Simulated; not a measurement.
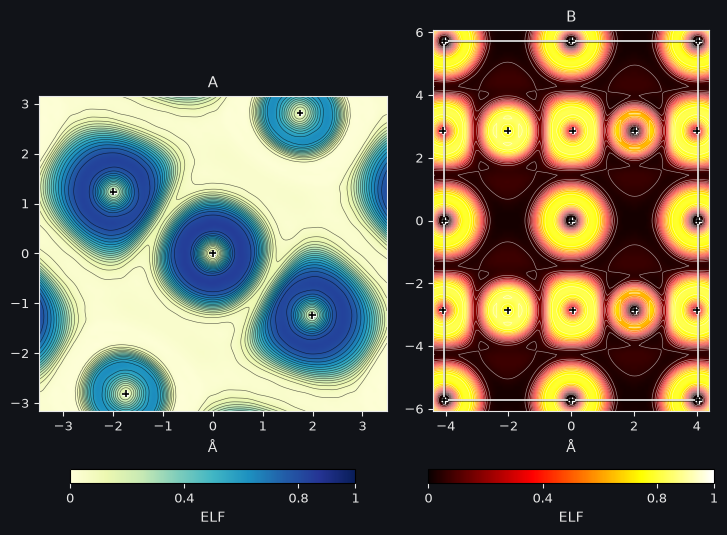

The electron localisation function of 2 systems, each on a plane through atoms (crosses mark nuclei in the plane).

Level of theory: DFT PBE+U, scalar-relativistic, plane waves, PAW.

System 1: NaGdO2, the (001) plane of the calculation cell. Space group I4₁/amd; Hubbard U of 6 eV on Gd f only; spin-polarised.

```
CELL_PARAMETERS angstrom
2.34238 -2.34238 -5.33224
2.34238 -2.34238 5.33224
-4.68475 -4.68475 0.00000
ATOMIC_POSITIONS crystal
Na 0.00000 0.00000 0.50000
Na 0.50000 0.50000 0.00000
Na 0.50000 0.00000 0.25000
Na 0.00000 0.50000 0.75000
Gd 0.00000 0.00000 0.00000
Gd 0.50000 0.50000 0.50000
Gd 0.00000 0.50000 0.25000
Gd 0.50000 0.00000 0.75000
O 0.28012 0.71988 0.50000
O 0.78012 0.21988 0.00000
O 0.78012 0.71988 0.25000
O 0.28012 0.21988 0.75000
O 0.21988 0.28012 0.25000
O 0.71988 0.78012 0.75000
O 0.21988 0.78012 0.00000
O 0.71988 0.28012 0.50000
```

System 2: Eu2HfTiO6, the (011) plane of the conventional cell. Space group Fm-3m; a structure from a database of computed crystals, not necessarily the ambient phase; Hubbard U of 6 eV on Eu f and 5 eV on Ti d only; spin-polarised.

```cif
data_structure
_symmetry_space_group_name_H-M 'P 1'
_symmetry_Int_Tables_number 1
_cell_length_a 8.0988
_cell_length_b 8.0988
_cell_length_c 8.0988
_cell_angle_alpha 90.000
_cell_angle_beta 90.000
_cell_angle_gamma 90.000
_cell_volume 531.21
loop_
_atom_site_label
_atom_site_type_symbol
_atom_site_fract_x
_atom_site_fract_y
_atom_site_fract_z
_atom_site_occupancy
Eu1 Eu 0.25000 0.75000 0.75000 1
Eu2 Eu 0.75000 0.75000 0.25000 1
Eu3 Eu 0.75000 0.25000 0.75000 1
Eu4 Eu 0.25000 0.25000 0.25000 1
Eu5 Eu 0.25000 0.25000 0.75000 1
Eu6 Eu 0.75000 0.25000 0.25000 1
Eu7 Eu 0.75000 0.75000 0.75000 1
Eu8 Eu 0.25000 0.75000 0.25000 1
Hf1 Hf 0.50000 0.00000 0.50000 1
Hf2 Hf 0.00000 0.00000 0.00000 1
Hf3 Hf 0.00000 0.50000 0.50000 1
Hf4 Hf 0.50000 0.50000 0.00000 1
O1 O 0.75602 0.00000 0.50000 1
O2 O 0.25602 0.00000 0.00000 1
O3 O 0.25602 0.50000 0.50000 1
O4 O 0.75602 0.50000 0.00000 1
O5 O 0.24398 0.00000 0.50000 1
O6 O 0.74398 0.00000 0.00000 1
O7 O 0.74398 0.50000 0.50000 1
O8 O 0.24398 0.50000 0.00000 1
O9 O 0.00000 0.75602 0.50000 1
O10 O 0.50000 0.75602 0.00000 1
O11 O 0.50000 0.25602 0.50000 1
O12 O 0.00000 0.25602 0.00000 1
O13 O 0.00000 0.24398 0.50000 1
O14 O 0.50000 0.24398 0.00000 1
O15 O 0.50000 0.74398 0.50000 1
O16 O 0.00000 0.74398 0.00000 1
O17 O 0.50000 0.00000 0.75602 1
O18 O 0.00000 0.00000 0.25602 1
O19 O 0.00000 0.50000 0.75602 1
O20 O 0.50000 0.50000 0.25602 1
O21 O 0.00000 0.00000 0.74398 1
O22 O 0.50000 0.00000 0.24398 1
O23 O 0.50000 0.50000 0.74398 1
O24 O 0.00000 0.50000 0.24398 1
Ti1 Ti 0.00000 0.00000 0.50000 1
Ti2 Ti 0.50000 0.00000 0.00000 1
Ti3 Ti 0.50000 0.50000 0.50000 1
Ti4 Ti 0.00000 0.50000 0.00000 1
```

### Which map belongs to which system?

Panel A is system 1, NaGdO2: the plane holds Na, Gd and O. Gd–O (2.34 Å): the ELF peaks at about 0.80 in the valence shell of O, 0.6 Å from its nucleus, and drops to about 0.15 between the two atoms: no localised pair shows between them. Panel B is system 2, Eu2HfTiO6: the plane holds Eu, Hf, O and Ti. Ti–O (1.98 Å): the ELF peaks at about 0.85 in the valence shell of O, 0.6 Å from its nucleus, and is about 0.20 at the midpoint (no shared electron pair shows on this line).

Of two timed runs behind this (PBE+U single point; inputs of 16 to 20 atoms), the shorter needed 4.1 s of wall time and the longer 8 s, on 8 threads of Intel Xeon Platinum 8375C (Ice Lake) or Intel Xeon Platinum 8488C (Sapphire Rapids). Launch command: `dft run input.yaml --threads 8 --pin off --max-ram 14336MiB --backend cpu --events-out ev --progress --plain --runs-dir out`. The hosts were shared with other jobs. The program was a development build.
